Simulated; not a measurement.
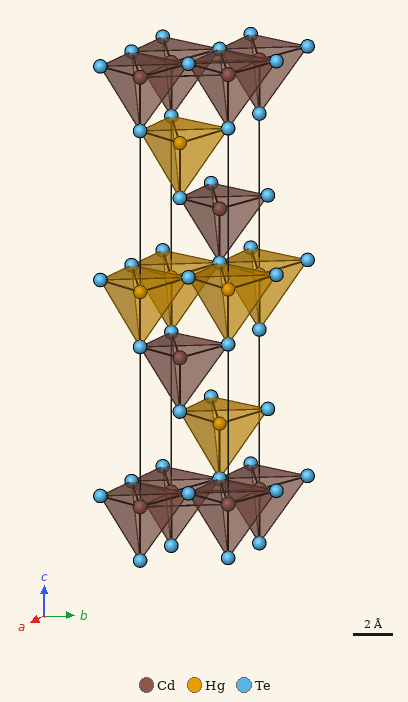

Fig. 1: The input geometry (polyhedral view of the cell 3 times as large as that of the calculation, set on its symmetry axes, seen slightly off an axis; polyhedra are completed across the faces of the cell).

CdHgTe$_{2}$: single-point calculation

- system: CdHgTe$_{2}$ (R3m, 4 atoms in the cell)
- method: DFT, PBEsol, plane waves, PAW

The structure derives from a Materials Project entry.

## The input
```yaml
crystal:
  lattice:
    - [2.2995083466, 1.3276217628, 7.4950129738]
    - [-2.2995083466, 1.3276217628, 7.4950129738]
    - [0.0, -2.655243526, 7.4950129737]
  atoms:
    - { symbol: Cd, position: [0.9997407479, 0.9997407479, 0.9997407479] }
    - { symbol: Hg, position: [0.499960314, 0.499960314, 0.499960314] }
    - { symbol: Te, position: [0.1248852261, 0.1248852261, 0.1248852261] }
    - { symbol: Te, position: [0.6276374128, 0.6276374128, 0.6276374128] }
basis:
  ecutwfc: 420
kpoints:
  mp_grid: { grid: [12, 12, 12] }
hamiltonian:
  xc: pbesol
scf:
  occupations: { method: gaussian, width: 0.15 }
  algorithm: direct_min
output:
  forces: true
  eigenvalues: true
  stress: true
```

Command:
```bash
dft run input.yaml --threads 1 --pin off --max-ram 2560MiB --backend cpu --events-out ev --progress --plain --runs-dir out
```

## Log
```
basis.fft_grid_basis auto: the FFT boxes are laid along the combinations [[1, 0, -1], [0, 1, -1], [0, 0, 1]] of the cell's own vectors, 4.599, 4.599 and 7.951 Å long. The dense box has 32×32×54 points. Along the cell's own vectors, as sized, it would have 54×54×54, 2.85 times as many. Of the 6 symmetry operations that the crystal satisfies within crystal.symmetry.tolerance (time reversal apart; of a slab, those that keep its plane) the dense box along the cell's own vectors carries 6, and the one as laid loses 4 of those. basis.fft_grid_basis: typed keeps the cell's own vectors: state it where this run's energies or levels are differenced outside the engine with another run's, or held beside a run that keeps those vectors.
Engine: dft, x86_64-unknown-linux-gnu
Pseudopotentials: kind: paw
Pseudopotential: Cd, paw, valence charge 20, recommended cutoff 420 eV (normal), Cd.paw
Pseudopotential: Hg, paw, valence charge 20, recommended cutoff 420 eV (normal), Hg.paw
Pseudopotential: Te, paw, valence charge 16, recommended cutoff 420 eV (normal), Te.paw
Functional definition: PBEsol
  exchange = pbesol_x
  correlation = pbesol_c
Error: memory limit exceeded: the `scf loop` phase needs 2.63 GiB against the run's memory maximum of 2.50 GiB; largest carriers: free-energy minimisation 1.87 GiB, wavefunctions 0.33 GiB, unmodelled-tail allowance 0.28 GiB, ion tables 0.06 GiB, plane-wave basis 0.03 GiB; this run sums exchange and correlation above basis.xc_grid: 1 (its plan line states the level, which a resume's fixed deck keeps): xc box scratch, where this phase holds it, is freed by typing basis.xc_grid: 1 where that is served, the dense box, on which forces and the stress change with where the atoms sit on the grid; above 1 it holds sets of fields, each of the dense FFT grid's size, one where xc_sum_sets_ram_shed is told, and more where that grid is small for the threads, which a lower --threads can ease, or where more sets divide its points along the first axis more evenly among the threads; basis.xc_grid: 2 can take less where it holds more than four sets; beside a kernel that the sum folds it holds no such fields, which stand under nonlocal-correlation fold; on files that bring a core charge a lower level frees more under converged xc re-evaluation or converged xc re-evaluation excess, where this phase holds it, and far more under ion tables or, behind the SCF, source scf tables, which hold that charge on the exchange–correlation grid, the cube of the level in points for each point of the dense grid (where the key is left out runs that use forces, runs that use the stress, dielectric runs by a finite field, finite-displacement phonons, runs of phonons.displacement_patterns under a GGA or a meta-GGA, phonons by method: dfpt, dielectric runs by the response, runs on support functions, runs on PAW files under a meta-GGA or a hybrid on one, runs at kind: all_electron or under a hybrid on a GGA, runs under a text's formulas of a gradient, and runs on PAW files that evaluate rPW86 or Becke's exchange or LYP's correlation can take a finer level, which can go by the root key accuracy; a number is taken as typed; a frozen pass over a finer state takes that state's level too); a lower level also moves a phonon response's frequencies, a U that a linear-response series measures and a field's Born charges, by the response (dielectric, § Limitations, in the input reference) or by a finite field; with basis.ecutrho_ratio left out a phonons.method: dfpt run under a GGA can take a denser grid at level 1, and more memory; under checkpoint.post_process_only, output.atomic_orbital_hamiltonian's pass stands at its saved state's level: that level is lowered only in the run that saves the state, and a lower --threads takes less chiefly on a dense grid that is small for the threads; wavefunction blocks cannot be spilled: direct minimisation (scf.algorithm: direct_min) keeps further sets of wavefunction blocks in memory
with nothing else changed it takes a maximum of at least 2.64 GiB, with nothing to spare, and 2.90 GiB leaves up to a tenth: --max-ram 2.90GiB where that set the maximum, else more of the term that did, and with no share typed, where 2.90 GiB is over 0.88 of the host's memory or its container's limit, a share of 0.88 or more that holds the maximum too (--max-ram-frac F), where one does; The budget is ten elevenths of this run's memory maximum, which was set by `override`, `--max-ram`. Only more of that lifts it, as far as the next of its terms, where there is one: `probe`, the memory found free on the host or within its container's limit (plus what this process already holds); `hard-limit-fraction`, `--max-ram-frac`'s share of the host's memory or its container's limit, at most the whole. Or run on fewer --threads (every phase holds memory for each worker), or reduce the deck (k-points, bands, cutoff, basis.xc_grid; a resume cannot: its deck is fixed); --dry-run prints the memory plan (there is none under scf.eigensolver.kind: dense, nor of a phonons: deck that is refused for the q-mesh of its integrals; under relax.cell it leaves out what runs after the relaxation; the manual's page Python interface lists what else it leaves out, under The engine at run.memory_plan())
```

## What the run reported

| quantity | value |
| --- | --- |
| outcome | refused by the program |
| space group (tolerance 0.01 Å) | R3m (160) |
| hardware | 1 thread of AMD EPYC (Zen 5), 64 GiB of memory available, shared host |

## What went wrong

Settings chosen away from the usual ones: scf.algorithm set to direct_min. The program refused the input: “memory limit exceeded: the `scf loop` phase needs 2.63 GiB against the run's memory maximum of 2.50 GiB; largest carriers: free-energy minimisation 1.87 GiB, wavefunctions 0.33 GiB, unmodelled-tail allowance 0.28 GiB, ion tables 0.06 GiB, plane-wave basis 0.03 GiB …”

The run behind this (4 atoms in its input) lasted 0.7 s of wall time on one thread of AMD EPYC 9R45 (Zen 5). The machine was shared, and the program was a development build.
